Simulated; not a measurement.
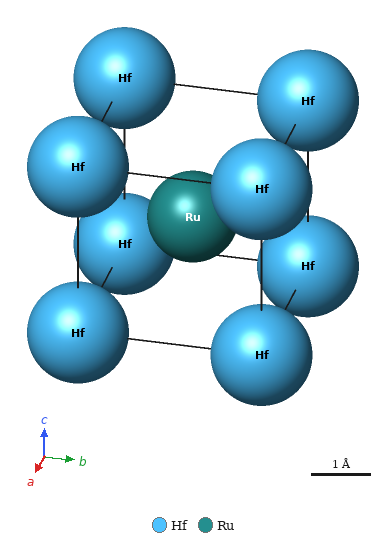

**Figure 1.** The input geometry (spheres-only view of the cell of the calculation, seen at an oblique angle).

Run report: HfRu, geometry relaxation

HfRu (Pm-3m, 2 atoms in the cell), computed with DFT PBE, scalar-relativistic, plane waves, PAW, no spin polarisation.

The structure was made by swapping elements on the sites of another compound; it need not be a known phase. It belongs to a series of runs on one base structure; here: Ir -> Ru on all its sites, cell and atoms relaxed.

Output:
```
Engine: dft, aarch64-unknown-linux-gnu
Pseudopotentials: kind: paw
Pseudopotential: Hf, paw, valence charge 26, recommended cutoff 420 eV (normal), Hf.paw
Pseudopotential: Ru, paw, valence charge 16, recommended cutoff 420 eV (normal), Ru.paw
Functional definition: PBE
  parameter kappa = 0.804
  parameter beta = 0.06672455060314922
  exchange = pbe_x(kappa = kappa, mu = beta*pi^2/3)
  correlation = pbe_c(beta = beta)
Crystal: 2 atoms, lattice volume = 34.343 Å³
Basis set: ecut = 420 eV, 691 PW (Γ), exchange–correlation on 48×48×48 points (8 copies of the dense FFT grid, shifted against one another)
Bands: 26, of which v1, the nominal top of the filled ones, is band 21 counted from 1 (20 counted from 0)
Symmetry: 48 space group operations
Space group: Pm-3m (ITA 221), of the structure as read, at distance tolerance 3.3e-5 Å
k-points: 120 of 2744
Non-local potential: Hf, projectors of the file, l = 0: 3, l = 1: 2, l = 2: 2, l = 3: 3
Non-local potential: Ru, projectors of the file, l = 0: 3, l = 1: 2, l = 2: 2, l = 3: 1
PAW form: soft (Blöchl's): semilocal exchange-correlation on the pseudo side does not see the compensation charge
PAW one-centre angular grid: Hf, 590 points (default); XC on 64 Gauss nodes
PAW one-centre angular grid: Ru, 590 points (default); XC on 64 Gauss nodes
Initial density: superposition of atomic densities (neutral atoms: chi_scale 0, normalization atom), corrected by the library's trained network
Initial wavefunctions: pseudopotential atomic-orbital guess
Functional: x = pbe(κ = 0.804, μ = 0.2195149727645171), c = pbe(β = 0.06672455060314922)
SCF iter   1: F=—  HF=-21601.589168 eV  |F-HF|=—  |Δ(HF+E_count)|=         —  Δρ=6.17e-3  dr2=2.50e-2  ethr=1.77e-3  ⟨swp⟩=5.3  Hψ=12259  notcnv=0
preconditioner: auto → Kerker (q_TF=auto, 2.821 Å⁻¹)  [metal: Δε(μ)=0.027 eV  Ē_g=14.903 eV  σ=0.100 eV  W_gap=0.15  n_scr=18 (ndim 8)  ℏωp=35.8 eV  f_vac=0.000  D(μ)=0.51/eV (n_scr^D=0)]
SCF iter   2: F=—  HF=-21601.587255 eV  |F-HF|=—  |Δ(HF+E_count)|=   1.91e-3  Δρ=3.15e-3  dr2=7.33e-3  ethr=5.94e-5  ⟨swp⟩=1.6  Hψ=4156  notcnv=0
SCF iter   3: F=—  HF=-21601.586307 eV  |F-HF|=—  |Δ(HF+E_count)|=   9.47e-4  Δρ=6.19e-4  dr2=2.41e-4  ethr=1.75e-5  ⟨swp⟩=1.8  Hψ=3161  notcnv=0  defer=4
SCF iter   4: F=—  HF=-21601.586282 eV  |F-HF|=—  |Δ(HF+E_count)|=   2.51e-5  Δρ=3.56e-4  dr2=2.18e-5  ethr=5.75e-7  ⟨swp⟩=2.0  Hψ=5418  notcnv=0  defer=4
SCF iter   5: F=—  HF=-21601.586241 eV  |F-HF|=—  |Δ(HF+E_count)|=   4.14e-5  Δρ=1.01e-4  dr2=1.88e-6  ethr=5.18e-8  ⟨swp⟩=2.4  Hψ=5301  notcnv=0  defer=4
SCF iter   6: F=—  HF=-21601.586240 eV  |F-HF|=—  |Δ(HF+E_count)|=   6.14e-7  Δρ=3.26e-5  dr2=2.25e-7  ethr=4.49e-9  ⟨swp⟩=2.0  Hψ=5430  notcnv=0  defer=4
SCF iter   7: F=-21601.586240 eV  HF=-21601.586240 eV  |F-HF|=2.28e-9  |Δ(HF+E_count)|=   3.00e-8  Δρ=7.25e-6  dr2=8.41e-9  ethr=2.38e-10  ⟨swp⟩=9.8  Hψ=20275  notcnv=0
the search or the solves at the SCF's close seem to have found levels that the self-consistency loop had missed (the run counts 1). By its estimate they hold under 1e-12 electrons; where the run keeps them, the occupations were computed again with them
SCF 1 converged in 7 iterations: F = -21601.586240 eV  dr2 = 8.41e-9
  greatest PAW one-centre occupation: 0.999 electrons in one spin orbital (limit 2), on the Hf atom at site 0 (counted from 0), in its partial waves of l = 0
relax step   1: F+E_penalty+E_count = -21601.58623996 eV  Δ(F+E_penalty+E_count) = +0.000e0 eV  max|allowed force component| = 2.314e-29 eV/Å  Δτ_max = 0.0000 Å  P = -0.429 GPa  Ω = 34.343 Å³  (7 SCF iters, dr2 threshold 1.00e-7 eV, accepted)
Crystal: 2 atoms, lattice volume = 34.084 Å³
Initial density: handed on by an earlier stage of this run
Initial wavefunctions: those handed on with the density
iter 1 solved again at ethr=9.60e-6 eV; its pass at ethr=3.10e-3 eV (dr2=4.03e-3 eV) is discarded
SCF iter   1: F=—  HF=-21601.586333 eV  |F-HF|=—  |Δ(HF+E_count)|=         —  Δρ=2.45e-3  dr2=3.89e-3  ethr=9.60e-6  ⟨swp⟩=2.0  Hψ=12095  notcnv=0
preconditioner: auto → Kerker (q_TF=auto, 2.825 Å⁻¹)  [metal: Δε(μ)=0.004 eV  Ē_g=14.901 eV  σ=0.100 eV  W_gap=0.02  n_scr=18 (ndim 8)  ℏωp=36.0 eV  f_vac=0.000  D(μ)=0.55/eV (n_scr^D=0)]
SCF iter   2: F=—  HF=-21601.586011 eV  |F-HF|=—  |Δ(HF+E_count)|=   3.23e-4  Δρ=1.24e-3  dr2=1.10e-3  ethr=9.26e-6  ⟨swp⟩=1.0  Hψ=3120  notcnv=0
SCF iter   3: F=—  HF=-21601.585876 eV  |F-HF|=—  |Δ(HF+E_count)|=   1.35e-4  Δρ=2.38e-4  dr2=3.24e-5  ethr=2.61e-6  ⟨swp⟩=1.1  Hψ=3146  notcnv=0
SCF iter   4: F=—  HF=-21601.585858 eV  |F-HF|=—  |Δ(HF+E_count)|=   1.80e-5  Δρ=1.23e-4  dr2=4.14e-6  ethr=7.72e-8  ⟨swp⟩=2.1  Hψ=5387  notcnv=0
SCF iter   5: F=—  HF=-21601.585854 eV  |F-HF|=—  |Δ(HF+E_count)|=   3.62e-6  Δρ=4.15e-5  dr2=3.16e-7  ethr=9.85e-9  ⟨swp⟩=2.5  Hψ=5608  notcnv=0
SCF iter   6: F=-21601.585855 eV  HF=-21601.585855 eV  |F-HF|=1.82e-8  |Δ(HF+E_count)|=   1.40e-7  Δρ=6.29e-6  dr2=9.74e-9  ethr=4.76e-10  ⟨swp⟩=7.8  Hψ=19454  notcnv=0
SCF 2 converged in 6 iterations: F = -21601.585855 eV  dr2 = 9.74e-9
relax step   2: F+E_penalty+E_count = -21601.58585454 eV  Δ(F+E_penalty+E_count) = +3.854e-4 eV  max|allowed force component| = 6.968e-30 eV/Å  Δτ_max = 0.0000 Å  P = +1.058 GPa  Ω = 34.084 Å³  energy of the carried Pulay correction = +1.155e-4 eV  (6 SCF iters, dr2 threshold 2.00e-7 eV, rejected (line search))
Crystal: 2 atoms, lattice volume = 34.268 Å³
iter 1 solved again at ethr=4.79e-6 eV; its pass at ethr=3.10e-3 eV (dr2=2.01e-3 eV) is discarded
SCF iter   1: F=—  HF=-21601.586624 eV  |F-HF|=—  |Δ(HF+E_count)|=         —  Δρ=1.76e-3  dr2=2.01e-3  ethr=4.79e-6  ⟨swp⟩=2.0  Hψ=11775  notcnv=0
preconditioner: auto → Kerker (q_TF=auto, 2.822 Å⁻¹)  [metal: Δε(μ)=0.011 eV  Ē_g=14.875 eV  σ=0.100 eV  W_gap=0.06  n_scr=18 (ndim 8)  ℏωp=35.9 eV  f_vac=0.000  D(μ)=0.54/eV (n_scr^D=0)]
SCF iter   2: F=—  HF=-21601.586458 eV  |F-HF|=—  |Δ(HF+E_count)|=   1.66e-4  Δρ=8.90e-4  dr2=5.64e-4  ethr=4.79e-6  ⟨swp⟩=1.0  Hψ=3120  notcnv=0
SCF iter   3: F=—  HF=-21601.586389 eV  |F-HF|=—  |Δ(HF+E_count)|=   6.92e-5  Δρ=1.67e-4  dr2=1.63e-5  ethr=1.34e-6  ⟨swp⟩=1.1  Hψ=3145  notcnv=0
SCF iter   4: F=—  HF=-21601.586374 eV  |F-HF|=—  |Δ(HF+E_count)|=   1.48e-5  Δρ=8.66e-5  dr2=1.91e-6  ethr=3.88e-8  ⟨swp⟩=2.1  Hψ=5429  notcnv=0
SCF iter   5: F=—  HF=-21601.586375 eV  |F-HF|=—  |Δ(HF+E_count)|=   9.40e-7  Δρ=2.91e-5  dr2=1.54e-7  ethr=4.54e-9  ⟨swp⟩=2.6  Hψ=5771  notcnv=0
SCF iter   6: F=—  HF=-21601.586375 eV  |F-HF|=—  |Δ(HF+E_count)|=   6.92e-8  Δρ=3.81e-6  dr2=3.25e-9  ethr=3.66e-10  ⟨swp⟩=2.0  Hψ=5140  notcnv=0
SCF iter   7: F=—  HF=-21601.586375 eV  |F-HF|=—  |Δ(HF+E_count)|=   1.24e-9  Δρ=1.06e-6  dr2=1.96e-10  ethr=7.73e-12  ⟨swp⟩=2.0  Hψ=5598  notcnv=0
SCF iter   8: F=-21601.586375 eV  HF=-21601.586375 eV  |F-HF|=3.64e-11  |Δ(HF+E_count)|=  1.82e-10  Δρ=3.21e-7  dr2=2.80e-11  ethr=1.00e-12  ⟨swp⟩=6.1  Hψ=15178  notcnv=0
SCF 3 converged in 8 iterations: F = -21601.586375 eV  dr2 = 2.80e-11
relax step   3: F+E_penalty+E_count = -21601.58637499 eV  Δ(F+E_penalty+E_count) = -1.350e-4 eV  max|allowed force component| = 1.157e-29 eV/Å  Δτ_max = 0.0000 Å  P = -0.003 GPa  Ω = 34.268 Å³  energy of the carried Pulay correction = +3.342e-5 eV  (8 SCF iters, accepted)
Initial wavefunctions: pseudopotential atomic-orbital guess (no wavefunctions were taken with the density)
iter 1 solved again at ethr=5.46e-9 eV; its pass at ethr=3.10e-3 eV (dr2=2.29e-6 eV) is discarded
SCF iter   1: F=—  HF=-21601.586352 eV  |F-HF|=—  |Δ(HF+E_count)|=         —  Δρ=4.78e-6  dr2=1.48e-9  ethr=5.46e-9  ⟨swp⟩=3.7  Hψ=21864  notcnv=0
preconditioner: auto → Kerker (q_TF=auto, 2.822 Å⁻¹)  [metal: Δε(μ)=0.014 eV  Ē_g=14.881 eV  σ=0.100 eV  W_gap=0.08  n_scr=18 (ndim 8)  ℏωp=35.9 eV  f_vac=0.000  D(μ)=0.54/eV (n_scr^D=0)]
SCF iter   2: F=—  HF=-21601.586343 eV  |F-HF|=—  |Δ(HF+E_count)|=   8.66e-6  Δρ=2.74e-6  dr2=9.10e-10  ethr=3.51e-12  ⟨swp⟩=3.2  Hψ=7442  notcnv=0
SCF iter   3: F=—  HF=-21601.586343 eV  |F-HF|=—  |Δ(HF+E_count)|=  8.37e-11  Δρ=1.58e-6  dr2=2.40e-10  ethr=2.17e-12  ⟨swp⟩=2.0  Hψ=4402  notcnv=0
iter 4 did not close the SCF: its close was put off for the readings that it lacked (scf_convergence_deferred on its scf_iter line)
SCF iter   4: F=-21601.586343 eV  HF=-21601.586343 eV  |F-HF|=1.46e-11  |Δ(HF+E_count)|=  2.55e-11  Δρ=3.34e-7  dr2=1.86e-11  ethr=1.00e-12  ⟨swp⟩=2.3  Hψ=5241  notcnv=0
iter 5 did not close the SCF: its close was put off for the readings that it lacked (scf_convergence_deferred on its scf_iter line)
SCF iter   5: F=-21601.586343 eV  HF=-21601.586343 eV  |F-HF|=3.64e-12  |Δ(HF+E_count)|=  7.28e-12  Δρ=7.33e-8  dr2=1.45e-12  ethr=1.00e-12  ⟨swp⟩=1.0  Hψ=3120  notcnv=0
iter 6 did not close the SCF: its close was put off for the readings that it lacked (scf_convergence_deferred on its scf_iter line)
SCF iter   6: F=-21601.586343 eV  HF=-21601.586343 eV  |F-HF|=0.00e0  |Δ(HF+E_count)|=  7.28e-12  Δρ=1.22e-8  dr2=3.28e-14  ethr=1.00e-12  ⟨swp⟩=1.0  Hψ=3120  notcnv=0
iter 7 did not close the SCF: its close was put off for the readings that it lacked (scf_convergence_deferred on its scf_iter line)
SCF iter   7: F=-21601.586343 eV  HF=-21601.586343 eV  |F-HF|=0.00e0  |Δ(HF+E_count)|=    0.00e0  Δρ=2.81e-9  dr2=1.03e-15  ethr=1.00e-12  ⟨swp⟩=1.0  Hψ=3120  notcnv=0
SCF iter   8: F=-21601.586343 eV  HF=-21601.586343 eV  |F-HF|=7.28e-12  |Δ(HF+E_count)|=    0.00e0  Δρ=1.01e-9  dr2=1.99e-16  ethr=1.00e-12  ⟨swp⟩=2.6  Hψ=9439  notcnv=0
SCF 4 converged in 8 iterations: F = -21601.586343 eV  dr2 = 1.99e-16
relax step   4: F+E_penalty+E_count = -21601.58634332 eV  Δ(F+E_penalty+E_count) = +3.167e-5 eV  max|allowed force component| = 9.203e-30 eV/Å  Δτ_max = 0.0000 Å  P = -0.003 GPa  Ω = 34.268 Å³  stress off target by 2.92e-3 GPa  SCF on the basis re-selected at this cell (its energy is not comparable with the rows above)  (8 SCF iters)
```

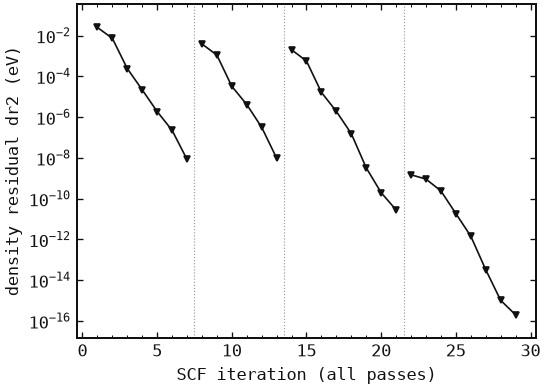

**Figure 2.** Convergence of the self-consistent field: density residual dr2 against the SCF iteration. The dotted lines part the SCF passes of the relaxation: geometry steps, rejected trials and re-solves on a re-selected basis. The passes take 7, 6, 8 and 8 iterations.

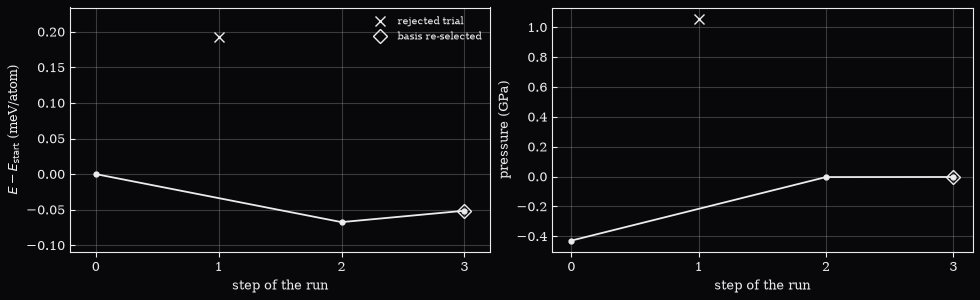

**Figure 3.** Progress of the relaxation, step by step (the first geometry is step 0 here and step 1 in the log). Over 2 geometry steps the energy falls by 0.1 meV per atom. All forces vanish by symmetry, so only the cell relaxes. The pressure goes from −0.43 to 0.00 GPa. The line search rejected the trial step at point 1 (counted from 0) and went back. No atom moves by more than 0.005 Å relative to the cell. The volume changes by −0.2 %, with a = b = c 3.250 → 3.248 Å (−0.1 %). The space group stays Pm-3m (No. 221). A last SCF at the same geometry on a re-selected plane-wave basis shifts the energy by +0.0 meV per atom.

```
basis re-selected at this cell: Δ(F+E_penalty+E_count) = +3.167e-5 eV, ΔP = +0.001 GPa vs the last step (what re-selecting the basis moved, of the pressure what is left beyond the Pulay correction that the steps carried, after the strain that the cell walked since its last selection, with what the two solves' SCF thresholds leave and, on support functions, any second-order correction that the steps lacked; it is no measure of the basis error at this ecutwfc). This SCF's stress stands 2.92e-3 GPa from its target on what of the cell is left free (relax.cell.stress_tol is 1.00e-1 GPa) and its largest allowed force component is 9.20e-30 eV/Å (relax.f_tol is 1.00e-2 eV/Å): within both
SCF converged after 8 iterations
Free energy (F): -21601.586343 eV
Harris-Foulkes:  -21601.586343 eV  (|F-HF|=7.28e-12)
Internal energy: -21601.583637 eV  (E = F + TS)
E sigma→0 (E₀):  -21601.584990 eV
Entropy (-TS):   -0.002707 eV (-1.353 meV/atom)
Fermi energy:    22.458739 eV
--- Per-component energies (eV) ---
  E_band       = 31.104331
  E_kinetic    = 940.051403
  E_local      = -6139.200128  (includes V_loc(G=0)·N_el)
  E_nonlocal   = -899.949081
  E_hartree    = 2719.444084
  E_xc         = -491.625806
  E_vxc        = -506.625591  (∫ρ·V_xc dr)
  E_paw        = -10389.786446  (= ΣΔE_a)
  E_vpaw       = 1197.939733  (= ΣTr[D̂ρ^β])
  E_aug_tail   = -0.000174  (compensation charges beyond the density's cutoff)
  E_ewald      = -7340.517489
  E_smearing   = -0.002707  (= −TS)
  E_closure    = -0.000000  (closes the sum)
  Σ components = -21601.586343   (vs F -21601.586343, Δ=0.00e0)
--- Forces (eV/Å), atoms counted from 1 ---
  atom   1  Hf    -0.00000000     0.00000000    -0.00000000
  atom   2  Ru    -0.00000000    -0.00000000     0.00000000
  max |Σ_I F_I| component: 1.95e-29 eV/Å
--- Stress (GPa, compression-positive) ---
       -0.002916       0.000000      -0.000000
        0.000000      -0.002916      -0.000000
        0.000000      -0.000000      -0.002916
  P = ⅓ Tr σ = -0.0029 GPa (-0.029 kbar)
--- Band table (eV; the first three rows and the last of 120) ---
  k-point 0: bands = ["-50.1723", "-39.5635", "-20.1599", "-20.1599", "-20.1599", "-8.0942", "-8.0942", "-8.0942", "10.5079", "10.5079", "10.5079", "10.5190", "10.5190", "10.5190", "10.5314", "14.6185", "17.5950", "17.5950", "20.8139", "20.8139", "20.8139", "24.4927", "24.4927", "27.9920", "27.9920", "27.9920"]
  k-point 1: bands = ["-50.1721", "-39.5629", "-20.1636", "-20.1593", "-20.1593", "-8.1134", "-8.0937", "-8.0937", "10.5067", "10.5085", "10.5085", "10.5169", "10.5193", "10.5193", "10.5307", "14.7286", "17.6477", "17.6751", "20.8012", "20.8012", "20.8439", "24.3691", "24.5332", "27.5138", "27.5138", "27.9221"]
  k-point 2: bands = ["-50.1713", "-39.5611", "-20.1739", "-20.1577", "-20.1577", "-8.1670", "-8.0924", "-8.0924", "10.5035", "10.5097", "10.5097", "10.5112", "10.5206", "10.5206", "10.5285", "15.0510", "17.8036", "17.9000", "20.7687", "20.7687", "20.9304", "24.0206", "24.6311", "26.6229", "26.6229", "27.7256"]
  k-point 119: bands = ["-50.1571", "-39.5203", "-20.2225", "-20.2225", "-20.2225", "-8.3947", "-8.3947", "-8.3947", "10.5025", "10.5025", "10.5025", "10.5069", "10.5339", "10.5339", "10.5339", "19.4802", "19.4802", "19.4802", "20.6428", "20.6428", "20.6428", "22.5118", "22.5118", "28.5988", "28.5988", "29.2596"]
--- Relaxed structure (3 steps of the walk, 2 accepted, 1 SCFs on fresh bases) ---
  F+E_penalty+E_count = -21601.58634332 eV   max|allowed force component| = 9.203e-30 eV/Å   (the final SCF, on the basis selected at the relaxed cell)
  cell:  # Å, volume = 34.2679 Å³
    - [3.2480995058665725, 2.0061770254033705e-35, 3.209883240645393e-35]
    - [-1.2037062152420224e-35, 3.2480995058665725, 0.0]
    - [0.0, 0.0, 3.2480995058665725]
  atoms:
    - { symbol: Hf, position: [1.122671880468763e-48, 1.122671880468763e-48, -1.82877982605164e-99] }
    - { symbol: Ru, position: [0.5, 0.5, 0.5] }
```

Trajectory as extended XYZ (Å, eV, eV/Å), 4 frames, from step=1 to step=4:
```
2
Lattice="3.2505 0.0000 0.0000 0.0000 3.2505 0.0000 0.0000 0.0000 3.2505" Properties=species:S:1:pos:R:3:forces:R:3 step=1 energy=-21601.58624 pressure_GPa=-0.43
Hf    0.0000    0.0000    0.0000    0.0000   0.0000   0.0000
Ru    1.6252    1.6252    1.6252    0.0000   0.0000   0.0000
2
Lattice="3.2423 0.0000 0.0000 0.0000 3.2423 0.0000 0.0000 0.0000 3.2423" Properties=species:S:1:pos:R:3:forces:R:3 step=2 energy=-21601.58586 pressure_GPa=1.06 accepted=F
Hf    0.0000    0.0000    0.0000    0.0000   0.0000   0.0000
Ru    1.6211    1.6211    1.6211    0.0000   0.0000   0.0000
2
Lattice="3.2481 0.0000 0.0000 0.0000 3.2481 0.0000 0.0000 0.0000 3.2481" Properties=species:S:1:pos:R:3:forces:R:3 step=3 energy=-21601.58637 pressure_GPa=-0.00
Hf    0.0000    0.0000    0.0000    0.0000   0.0000   0.0000
Ru    1.6240    1.6240    1.6240    0.0000   0.0000   0.0000
2
Lattice="3.2481 0.0000 0.0000 0.0000 3.2481 0.0000 0.0000 0.0000 3.2481" Properties=species:S:1:pos:R:3:forces:R:3 step=4 energy=-21601.58634 pressure_GPa=-0.00
Hf    0.0000    0.0000    0.0000    0.0000   0.0000   0.0000
Ru    1.6240    1.6240    1.6240    0.0000   0.0000   0.0000
```

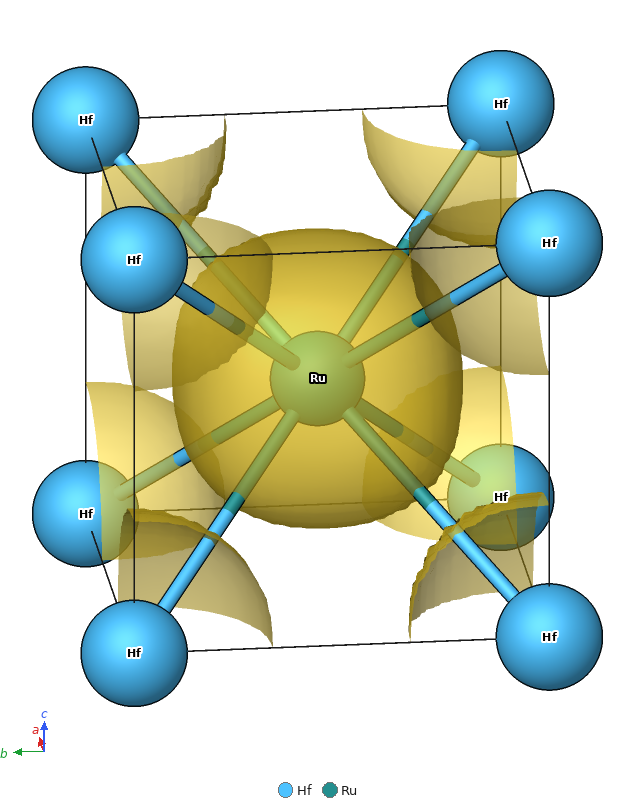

**Figure 4.** Isosurface of the valence pseudo-density at 0.4 e/Å³ (yellow), seen at an oblique angle. Sticks mark near contacts. The outline is the cell set on symmetry axes. At this value the density breaks into separate islands; it holds about 85 % of the electrons treated as valence (semicore included). It is pinched off along the Hf–Ru (2.81 Å) contacts. On the grid the lowest density along these lines, outside the cores, is 0.3 e/Å³ (Hf–Ru, 2.81 Å). The fields are those of the smooth PAW valence density.

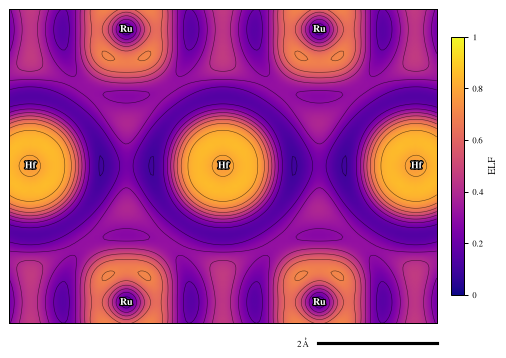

**Figure 5.** ELF on the (011̄) plane of the conventional cell. Atoms in the plane: Hf and Ru. Hf–Ru (2.81 Å): the ELF is about 0.25 at the midpoint (no localised pair between them). The strong features right at Hf and Ru lie inside the PAW spheres (semicore, d or f shells) and say nothing about bonding.

The run was set up as follows.

The input:
```yaml
crystal:
  lattice:
    - [3.2504731029, 0.0, 0.0]
    - [0.0, 3.2504731029, 0.0]
    - [0.0, 0.0, 3.2504731029]
  atoms:
    - { symbol: Hf, position: [0.0, 0.0, 0.0] }
    - { symbol: Ru, position: [0.5, 0.5, 0.5] }
basis:
  ecutwfc: 420
kpoints:
  mp_grid: { grid: [14, 14, 14] }
hamiltonian:
  xc: pbe
scf:
  occupations: { method: gaussian, width: 0.1 }
output:
  forces: true
  stress: true
  eigenvalues: true
  write_density: true
  write_potential: true
  elf: true
  volumetric_format: npy
relax:
  adjacent_minimum: "off"
  f_tol: 0.01
  max_steps: 60
  cell: { stress_tol: 0.1 }
```

Launch command:
```bash
dft run input.yaml --threads 1 --pin off --max-ram 1331MiB --backend cpu --events-out ev --progress --plain --runs-dir out
```

Results in brief:

| quantity | value |
| --- | --- |
| outcome | converged |
| space group (tolerance 0.01 Å) | Pm-3m (221) |
| electrons treated | 42 |
| free energy | −21601.5863 eV |
| Fermi energy | 22.459 eV |
| gap on the k-point mesh | none (metallic) |
| pressure | 0.00 GPa |
| final volume | 34.27 Å³ |
| largest force (length of the vector) at the end | under 0.001 eV/Å |
| final cell | a = 3.248 Å, b = 3.248 Å, c = 3.248 Å, α = 90.00°, β = 90.00°, γ = 90.00° |
| hardware | 1 thread of an Arm (aarch64) CPU, shared host |
| wall time | 32 s |
| peak memory | 0.4 GiB |

Notes:

Spin–orbit coupling is left out, which matters for Hf.
